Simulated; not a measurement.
# Run report: PtS$_{2}$, geometry relaxation (part 3 of 3)

The same run, continued: PtS$_{2}$ (slab, 12 atoms in the cell); DFT PBE, scalar-relativistic, plane waves, PAW; cutoff 420 eV, 12×12×1 k-mesh, Gaussian smearing of 0.02 eV. The structure derives from an entry of the Crystallography Open Database. The run did not end well.

Geometry of the input (Å; fractional positions):
```
3.5716  0.0000  0.0000
-1.7858  3.0931  0.0000
0.0000  0.0000  58.8089
S  0.6667  0.3333  0.3591
Pt 0.0000  0.0000  0.3801
S  0.3333  0.6667  0.4005
S  0.6667  0.3333  0.4395
Pt 0.0000  0.0000  0.4601
S  0.3333  0.6667  0.4807
S  0.6667  0.3333  0.5193
Pt 0.0000  0.0000  0.5399
S  0.3333  0.6667  0.5605
S  0.6667  0.3333  0.5995
Pt 0.0000  0.0000  0.6199
S  0.3333  0.6667  0.6409
```

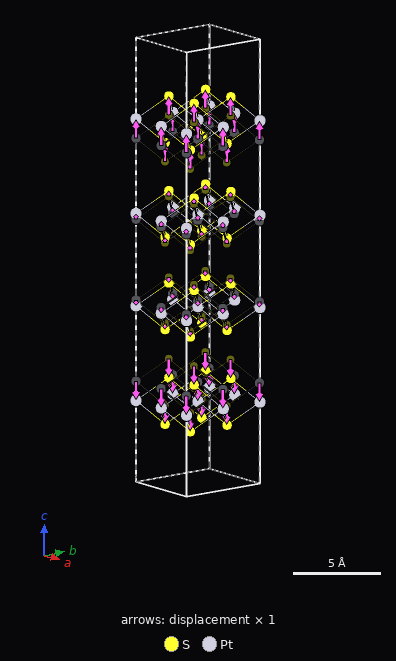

Fig. 1: Start (faint) and end (solid) with the displacements (without the part carried along by the change of the cell) as pink arrows, at true length (ball-and-stick view of the 2 × 2 repeat of the cell, with the vacuum cut short, seen slightly off an axis). The run failed before the relaxation converged. The largest moves relative to the cell, 1.12 Å, are those of Pt2 and Pt11. Largest moves by element: Pt 1.12 Å, S 1.10 Å. In the plane the drawn cell goes a 7.143 → 7.176 Å (+0.5 %), b 7.143 → 7.176 Å (+0.5 %). Distances before and after: Pt2–S3 2.387 → 2.402 Å. Over 6 geometry steps the energy falls by 29.7 meV per atom. Largest force component: 0.13 eV/Å at the start, 0.027 eV/Å at the end. (Atoms are counted from 1 in the order of the input.)

```
Step failed. What follows is not a result of the run: it is the report of the last solve that finished, which converged after 13 SCF iterations.
Free energy (F): -57312.963517 eV
Harris-Foulkes:  -57312.963517 eV  (|F-HF|=8.59e-10)
Internal energy: -57312.963517 eV  (E = F + TS)
E sigma→0 (E₀):  -57312.963517 eV
Fermi energy:    -5.353764 eV
--- Per-component energies (eV) ---
  E_band       = -3231.251488
  E_kinetic    = 3394.907264
  E_local      = -902678.836765  (includes V_loc(G=0)·N_el)
  E_nonlocal   = 1020.618918
  E_hartree    = 449064.820776
  E_xc         = -1821.355751
  E_vxc        = -1907.372276  (∫ρ·V_xc dr)
  E_paw        = -42615.135259  (= ΣΔE_a)
  E_vpaw       = -1190.189982  (= ΣTr[D̂ρ^β])
  E_aug_tail   = 0.000744  (compensation charges beyond the density's cutoff)
  E_ewald      = 436322.016556
  E_smearing   = -0.000000  (= −TS)
  E_closure    = -0.000000  (closes the sum)
  Σ components = -57312.963517   (vs F -57312.963517, Δ=0.00e0)
--- Forces (eV/Å), atoms counted from 1 ---
  atom   1  S      0.00000000     0.00000000    -0.02438923
  atom   2  Pt    -0.00000000    -0.00000000    -0.00575944
  atom   3  S     -0.00000000    -0.00000000    -0.02657047
  atom   4  S      0.00000000     0.00000000    -0.00031012
  atom   5  Pt     0.00000000    -0.00000000    -0.01285281
  atom   6  S     -0.00000000    -0.00000000    -0.00588024
  atom   7  S      0.00000000     0.00000000     0.00588024
  atom   8  Pt    -0.00000000     0.00000000     0.01285281
  atom   9  S     -0.00000000    -0.00000000     0.00031012
  atom  10  S      0.00000000     0.00000000     0.02657047
  atom  11  Pt     0.00000000     0.00000000     0.00575944
  atom  12  S     -0.00000000    -0.00000000     0.02438923
  max |Σ_I F_I| component: 1.39e-17 eV/Å
--- 2D stress c σ (N/m, compression-positive) ---
        0.012929       0.000000       0.000000
       -0.000000       0.012929      -0.000000
        0.000000      -0.000000       0.000000
  P = ½ c Tr σ = 0.0129 N/m
--- Band table (eV; the first three rows and the last of 19) ---
  k-point 0: bands = ["-104.8932", "-104.8931", "-104.8729", "-104.8729", "-59.1224", "-59.1224", "-59.1224", "-59.1224", "-59.1014", "-59.1014", "-59.1014", "-59.1014", "-59.0031", "-59.0031", "-58.9814", "-58.9814", "-20.4640", "-20.3894", "-20.3363", "-20.3018", "-18.3083", "-18.1705", "-18.0661", "-17.9665", "-11.9470", "-11.9470", "-11.9401", "-11.9401", "-11.9060", "-11.9060", "-11.9060", "-11.9060", "-11.8914", "-11.6366", "-11.3990", "-11.1634", "-9.2365", "-9.2365", "-9.2305", "-9.2305", "-9.2070", "-9.2070", "-9.2069", "-9.2069", "-7.7747", "-7.5603", "-7.4586", "-7.1011", "-7.1010", "-6.7638", "-6.7638", "-6.7134", "-6.7134", "-6.6789", "-6.6789", "-6.6614", "-6.6614", "-6.6537", "-6.4146", "-6.0711", "-3.3270", "-3.3270", "-3.2354", "-3.2354", "-3.1666", "-3.1666", "-3.0988", "-3.0988", "-0.8275", "-0.8263", "-0.5389", "-0.4937"]
  k-point 1: bands = ["-104.8931", "-104.8931", "-104.8729", "-104.8729", "-59.1237", "-59.1237", "-59.1227", "-59.1227", "-59.1027", "-59.1027", "-59.1017", "-59.1017", "-59.0030", "-59.0030", "-58.9813", "-58.9813", "-20.3790", "-20.3047", "-20.2518", "-20.2173", "-18.3221", "-18.1901", "-18.0911", "-17.9982", "-11.9633", "-11.9434", "-11.9149", "-11.8934", "-11.8884", "-11.8848", "-11.8516", "-11.8515", "-11.7750", "-11.5350", "-11.3122", "-11.0940", "-9.3736", "-9.3607", "-9.3383", "-9.3379", "-9.3125", "-9.3017", "-9.2792", "-9.2789", "-7.6986", "-7.6678", "-7.6637", "-7.5226", "-7.4313", "-7.1399", "-6.8505", "-6.7243", "-6.6734", "-6.6378", "-6.6187", "-6.5709", "-6.5509", "-6.1548", "-6.0973", "-5.9423", "-3.7264", "-3.6464", "-3.5807", "-3.5098", "-3.4543", "-3.3539", "-3.2777", "-3.2022", "-0.6157", "-0.6130", "-0.1348", "-0.0972"]
  k-point 2: bands = ["-104.8931", "-104.8931", "-104.8728", "-104.8728", "-59.1271", "-59.1271", "-59.1236", "-59.1236", "-59.1061", "-59.1061", "-59.1026", "-59.1026", "-59.0025", "-59.0025", "-58.9808", "-58.9808", "-20.1342", "-20.0611", "-20.0089", "-19.9748", "-18.3604", "-18.2442", "-18.1595", "-18.0842", "-11.9747", "-11.9172", "-11.8582", "-11.7887", "-11.7484", "-11.7358", "-11.7045", "-11.7043", "-11.5159", "-11.2828", "-11.0927", "-10.9221", "-9.8249", "-9.7905", "-9.7667", "-9.7615", "-9.4676", "-9.4485", "-9.4263", "-9.4250", "-8.1562", "-8.1193", "-8.0829", "-8.0649", "-7.1833", "-6.9769", "-6.8225", "-6.7141", "-6.6588", "-6.6193", "-6.5946", "-6.4928", "-6.4851", "-6.0620", "-5.9946", "-5.8591", "-4.3314", "-4.3135", "-4.2884", "-4.2150", "-3.6860", "-3.5734", "-3.4868", "-3.4005", "-0.1641", "-0.1639", "0.2011", "0.3466"]
  k-point 18: bands = ["-104.8928", "-104.8928", "-104.8725", "-104.8725", "-59.1356", "-59.1356", "-59.1356", "-59.1356", "-59.1146", "-59.1146", "-59.1146", "-59.1146", "-59.0004", "-59.0004", "-58.9787", "-58.9787", "-18.5232", "-18.5232", "-18.5026", "-18.5026", "-18.4993", "-18.4993", "-18.4499", "-18.4499", "-11.8333", "-11.7529", "-11.6948", "-11.6518", "-11.5519", "-11.5519", "-11.4974", "-11.4974", "-11.4649", "-11.4649", "-11.4310", "-11.4310", "-9.8526", "-9.8526", "-9.8057", "-9.8057", "-9.7704", "-9.7704", "-9.7529", "-9.7529", "-8.8872", "-8.8675", "-8.8560", "-8.8259", "-8.7953", "-8.6394", "-8.5069", "-8.3746", "-7.2804", "-7.2804", "-7.1786", "-7.1786", "-7.0889", "-7.0889", "-7.0143", "-7.0143", "-4.5684", "-4.5684", "-4.3336", "-4.3336", "-4.0945", "-4.0945", "-3.8453", "-3.8453", "-0.0798", "0.2487", "0.6107", "0.9606"]
  the weakly bound empty levels are not read free of the cell's end (walk_step)
End of that report.
Error: this geometry's ions and any external_charges that add to its thickness leave 10.23 Å inside the cut of a slab, less than keeps its energies, forces and levels apart from the length of the vector that does not repeat. The run stands on 58.8 Å: of a walk, start a new run from the last geometry that it wrote, on the cell written with it and without its state (checkpoint.read): that run sets the vector longer where half of it is under 11.4 Å longer than that thickness; else type it 62.2 Å high, and each fraction along it times the written length over the new; of a band, list its images (neb.initial_path)
```

Trajectory as extended XYZ (Å, eV, eV/Å), 7 frames, from step=1 to step=7:
```
12
Lattice="3.5716 0.0000 0.0000 -1.7858 3.0931 0.0000 0.0000 0.0000 58.8089" Properties=species:S:1:pos:R:3:forces:R:3 step=1 energy=-57312.60743
S     1.7858    1.0310   21.1173    0.0000   0.0000  -0.1048
Pt    0.0000    0.0000   22.3527    0.0000   0.0000  -0.1294
S     0.0000    2.0621   23.5559    0.0000   0.0000  -0.0620
S     1.7858    1.0310   25.8447    0.0000   0.0000   0.0171
Pt    0.0000    0.0000   27.0580    0.0000   0.0000  -0.0055
S     0.0000    2.0621   28.2704    0.0000   0.0000  -0.0258
S     1.7858    1.0310   30.5385    0.0000   0.0000   0.0258
Pt    0.0000    0.0000   31.7509    0.0000   0.0000   0.0055
S     0.0000    2.0621   32.9642    0.0000   0.0000  -0.0171
S     1.7858    1.0310   35.2530    0.0000   0.0000   0.0620
Pt    0.0000    0.0000   36.4562    0.0000   0.0000   0.1294
S     0.0000    2.0621   37.6917    0.0000   0.0000   0.1048
12
Lattice="3.6308 0.0000 0.0000 -1.8154 3.1443 0.0000 0.0000 0.0000 58.8089" Properties=species:S:1:pos:R:3:forces:R:3 step=2 energy=-57312.73325
S     1.8154    1.0481   20.9863    0.0000   0.0000  -0.0792
Pt    0.0000    0.0000   22.1872    0.0000   0.0000  -0.1188
S     0.0000    2.0962   23.3614    0.0000   0.0000   0.0361
S     1.8154    1.0481   25.8479    0.0000   0.0000  -0.0848
Pt    0.0000    0.0000   27.0288    0.0000   0.0000  -0.0073
S     0.0000    2.0962   28.2081    0.0000   0.0000   0.0509
S     1.8154    1.0481   30.6008    0.0000   0.0000  -0.0509
Pt    0.0000    0.0000   31.7801    0.0000   0.0000   0.0073
S     0.0000    2.0962   32.9610    0.0000   0.0000   0.0848
S     1.8154    1.0481   35.4475    0.0000   0.0000  -0.0361
Pt    0.0000    0.0000   36.6217    0.0000   0.0000   0.1188
S     0.0000    2.0962   37.8226    0.0000   0.0000   0.0792
12
Lattice="3.6134 0.0000 0.0000 -1.8067 3.1293 0.0000 0.0000 0.0000 58.8089" Properties=species:S:1:pos:R:3:forces:R:3 step=3 energy=-57312.80320
S     1.8067    1.0431   20.7952    0.0000   0.0000  -0.0446
Pt    0.0000    0.0000   22.0075    0.0000   0.0000  -0.0792
S     0.0000    2.0862   23.1978    0.0000   0.0000  -0.0134
S     1.8067    1.0431   25.7838    0.0000   0.0000  -0.0351
Pt    0.0000    0.0000   26.9801    0.0000   0.0000  -0.0024
S     0.0000    2.0862   28.1744    0.0000   0.0000  -0.0066
S     1.8067    1.0431   30.6345    0.0000   0.0000   0.0066
Pt    0.0000    0.0000   31.8289    0.0000   0.0000   0.0024
S     0.0000    2.0862   33.0252    0.0000   0.0000   0.0351
S     1.8067    1.0431   35.6111    0.0000   0.0000   0.0134
Pt    0.0000    0.0000   36.8015    0.0000   0.0000   0.0792
S     0.0000    2.0862   38.0137    0.0000   0.0000   0.0446
12
Lattice="3.6020 0.0000 0.0000 -1.8010 3.1194 0.0000 0.0000 0.0000 58.8089" Properties=species:S:1:pos:R:3:forces:R:3 step=4 energy=-57312.85710
S     1.8010    1.0398   20.6011    0.0000   0.0000  -0.0288
Pt    0.0000    0.0000   21.8194    0.0000   0.0000  -0.0394
S     0.0000    2.0796   23.0216    0.0000   0.0000  -0.0479
S     1.8010    1.0398   25.7093    0.0000   0.0000   0.0028
Pt    0.0000    0.0000   26.9163    0.0000   0.0000  -0.0125
S     0.0000    2.0796   28.1200    0.0000   0.0000  -0.0230
S     1.8010    1.0398   30.6889    0.0000   0.0000   0.0230
Pt    0.0000    0.0000   31.8926    0.0000   0.0000   0.0125
S     0.0000    2.0796   33.0996    0.0000   0.0000  -0.0028
S     1.8010    1.0398   35.7873    0.0000   0.0000   0.0479
Pt    0.0000    0.0000   36.9895    0.0000   0.0000   0.0394
S     0.0000    2.0796   38.2078    0.0000   0.0000   0.0288
12
Lattice="3.5960 0.0000 0.0000 -1.7980 3.1142 0.0000 0.0000 0.0000 58.8089" Properties=species:S:1:pos:R:3:forces:R:3 step=5 energy=-57312.90061
S     1.7980    1.0381   20.4050    0.0000   0.0000  -0.0263
Pt    0.0000    0.0000   21.6253    0.0000   0.0000  -0.0173
S     0.0000    2.0761   22.8340    0.0000   0.0000  -0.0493
S     1.7980    1.0381   25.6441    0.0000   0.0000   0.0091
Pt    0.0000    0.0000   26.8566    0.0000   0.0000  -0.0157
S     0.0000    2.0761   28.0652    0.0000   0.0000  -0.0222
S     1.7980    1.0381   30.7437    0.0000   0.0000   0.0222
Pt    0.0000    0.0000   31.9523    0.0000   0.0000   0.0157
S     0.0000    2.0761   33.1648    0.0000   0.0000  -0.0091
S     1.7980    1.0381   35.9749    0.0000   0.0000   0.0493
Pt    0.0000    0.0000   37.1836    0.0000   0.0000   0.0173
S     0.0000    2.0761   38.4040    0.0000   0.0000   0.0263
12
Lattice="3.5919 0.0000 0.0000 -1.7959 3.1106 0.0000 0.0000 0.0000 58.8089" Properties=species:S:1:pos:R:3:forces:R:3 step=6 energy=-57312.93581
S     1.7959    1.0369   20.2094    0.0000   0.0000  -0.0271
Pt    0.0000    0.0000   21.4308    0.0000   0.0000  -0.0073
S     0.0000    2.0738   22.6434    0.0000   0.0000  -0.0390
S     1.7959    1.0369   25.5756    0.0000   0.0000   0.0054
Pt    0.0000    0.0000   26.7914    0.0000   0.0000  -0.0175
S     0.0000    2.0738   28.0031    0.0000   0.0000  -0.0107
S     1.7959    1.0369   30.8058    0.0000   0.0000   0.0107
Pt    0.0000    0.0000   32.0176    0.0000   0.0000   0.0175
S     0.0000    2.0738   33.2333    0.0000   0.0000  -0.0054
S     1.7959    1.0369   36.1655    0.0000   0.0000   0.0390
Pt    0.0000    0.0000   37.3781    0.0000   0.0000   0.0073
S     0.0000    2.0738   38.5995    0.0000   0.0000   0.0271
12
Lattice="3.5881 0.0000 0.0000 -1.7941 3.1074 0.0000 0.0000 0.0000 58.8089" Properties=species:S:1:pos:R:3:forces:R:3 step=7 energy=-57312.96352
S     1.7941    1.0358   20.0135    0.0000   0.0000  -0.0244
Pt    0.0000    0.0000   21.2362    0.0000   0.0000  -0.0058
S     0.0000    2.0716   22.4520    0.0000   0.0000  -0.0266
S     1.7941    1.0358   25.5086    0.0000   0.0000  -0.0003
Pt    0.0000    0.0000   26.7269    0.0000   0.0000  -0.0129
S     0.0000    2.0716   27.9420    0.0000   0.0000  -0.0059
S     1.7941    1.0358   30.8670    0.0000   0.0000   0.0059
Pt    0.0000    0.0000   32.0820    0.0000   0.0000   0.0129
S     0.0000    2.0716   33.3003    0.0000   0.0000   0.0003
S     1.7941    1.0358   36.3569    0.0000   0.0000   0.0266
Pt    0.0000    0.0000   37.5727    0.0000   0.0000   0.0058
S     0.0000    2.0716   38.7954    0.0000   0.0000   0.0244
```

What the run reported:

- outcome: ended with an error
- hardware: 4 threads of Intel Xeon @ 2.70GHz, 189 GiB of memory available, shared host
- wall time: 3.7 min (CPU time 14 min)
- peak memory: 1.7 GiB

Diagnosis:

The run ended with an error: “this geometry's ions and any external_charges that add to its thickness leave 10.23 Å inside the cut of a slab, less than keeps its energies, forces and levels apart from the length of the vector that does not repeat …”
